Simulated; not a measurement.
The structure in question:

```
Si
1.0
     3.83132    0.00000    0.00000
     0.00000    5.88948    0.00000
     0.00000    0.00000    6.33262
Si
8
Cartesian
  0.0000 1.9632 0.3990
  0.0000 3.9263 3.5653
  0.0000 1.9632 2.7673
  0.0000 3.9263 5.9336
  1.9157 4.9079 0.3990
  1.9157 0.9816 3.5653
  1.9157 4.9079 2.7673
  1.9157 0.9816 5.9336
```

Characterise the structure given above.

The element is silicon. The structure has Cmcm (No. 63) symmetry and a base-centred orthorhombic lattice. The cell holds eight atoms. Around each Si lie four Si in a distorted tetrahedral arrangement at 2.12 to 2.37 Å. The bonds build a three-dimensional framework.

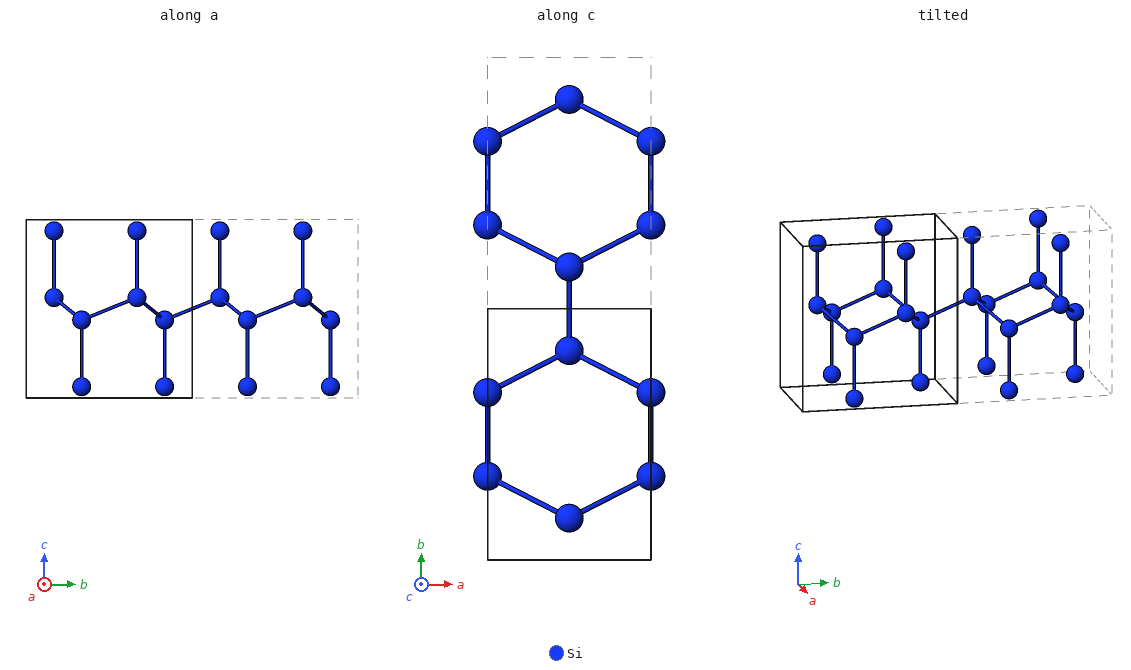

This ball-and-stick model is shown along the a axis, along the c axis and slightly off an axis. One conventional unit cell is drawn solid; the view covers 1×2×1 cells. Colours: silicon blue.

The model was built from a structure listed in the Materials Project. The cell was then strained or its atoms displaced on purpose. It went into a calculation with the program.

At this level of theory the cell isn't at rest (compressed, at 17 GPa and force components up to 2.0 eV/Å), so its distances can differ from those at equilibrium, the more so the softer the solid.

Time and hardware: the PBE single point behind this (4 atoms in its input) took 16 s of wall time on one thread of Intel Xeon at 2.7 GHz, with a peak memory of 0.43 GiB. Command: `dft run input.yaml --threads 1 --pin off --max-ram 2560MiB --backend cpu --events-out ev --progress --plain --runs-dir out`. The host was shared, so the time is rough. The program was a development build.
